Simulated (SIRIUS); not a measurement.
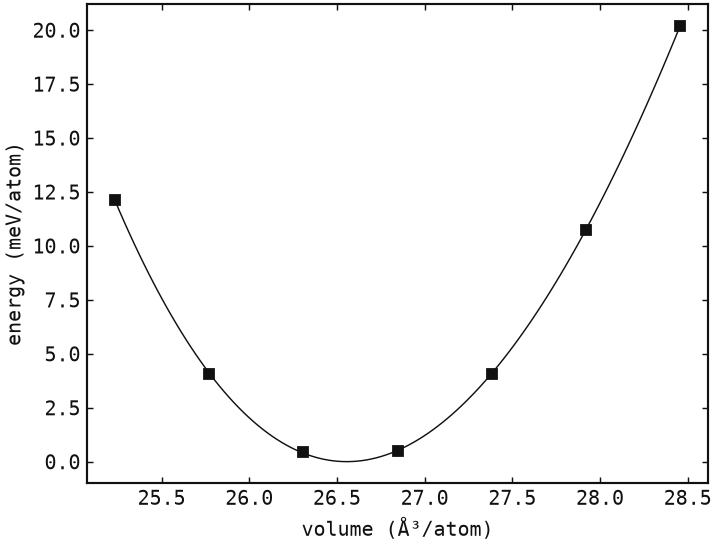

Plotted: energy against volume for GaSe, space group R3m (No. 160).

Cell as given: a = 8.973 Å, b = 8.973 Å, c = 8.973 Å, α = 24.28°, β = 24.28°, γ = 24.28°; 4 atoms.

Method: all-electron LAPW DFT, no spin polarisation; energies at scaled volumes of the given cell, shape and fractions fixed, counted from the fit's minimum, third-order Birch-Murnaghan fit (SIRIUS 7.12.0). Level: PBEsol.

| setting | value |
| --- | --- |
| k mesh | 8×8×8 |
| occupations | Fermi–Dirac |
| smearing width | 0.05 eV |
| potentials | all electron FP LAPW |
| program settings | basis apw+lo standard, gk cutoff 3.78 1/bohr, pw cutoff 20 1/bohr |

**Give the fitted equation-of-state parameters.**

A third-order Birch–Murnaghan fit gives V0 = 26.56 Å³/atom, B0 = 53.8 GPa and B′ = 4.3.

Caveats: shape and atomic fractions are frozen while scaling, which makes layered, chain and framework solids too stiff.

The computed values:

```
volume (Å³/atom)  energy (meV/atom)
           25.23              12.12
           25.77               4.06
           26.31               0.46
           26.85               0.49
           27.38               4.07
           27.92              10.76
           28.46              20.18
```

Time and hardware: the PBEsol equation of state behind this (4 atoms in its input) took 49 min (wall time) on 2 threads of Arm Neoverse V2. The host was shared with other jobs.
